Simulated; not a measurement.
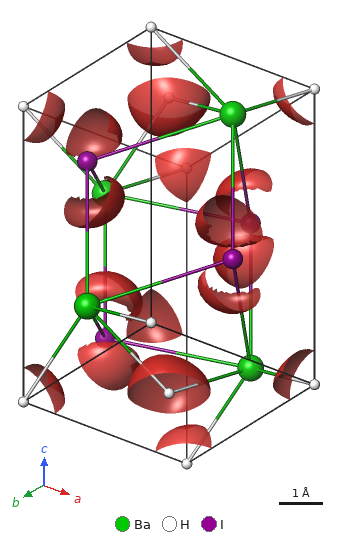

*BaHI. Where the hole sits when 0.2 electron is taken from the 6-atom cell of the calculation (uniform compensating background, atoms fixed); the change of density for each carrier, counted positive where the carrier is: red surfaces at +0.015, none at −0.015 1/Å³, in the conventional cell seen at an oblique angle (the regions close to the nuclei are left out). Cores are masked to 1.0 Å (Ba), 0.4 Å (H) and 0.9 Å (I).*

Space group P4/nmm; not relaxed (largest force 0.6 eV/Å).

Method: DFT PBE, scalar-relativistic, plane waves, PAW.

In a PAW calculation such maps are meaningful between the atoms, not at the nuclei.

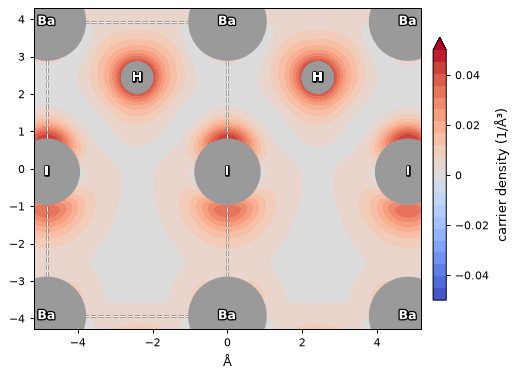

Also shown: a map on the (010) plane of the conventional cell, with grey discs over the atomic cores.

Where does the doped charge go?

Summed over atomic cells sized by the Bader volumes, the hole divides as I about 50 %, H about 30 % and Ba about 20 %; the most favoured element is H, which fills 15 % of the volume.
- Over the whole cell, outside the cores, it is densest at the edge of the masked cores of H and I.
- The counter-flow of charge adds up to under 0.1 e for each carrier.
- These are shares of the net change, screening included; the states that take the carrier can be more concentrated.

Run times: 34 s (hole) and 35 s (base cell), on 2 threads of Arm Neoverse N1, on a shared host.
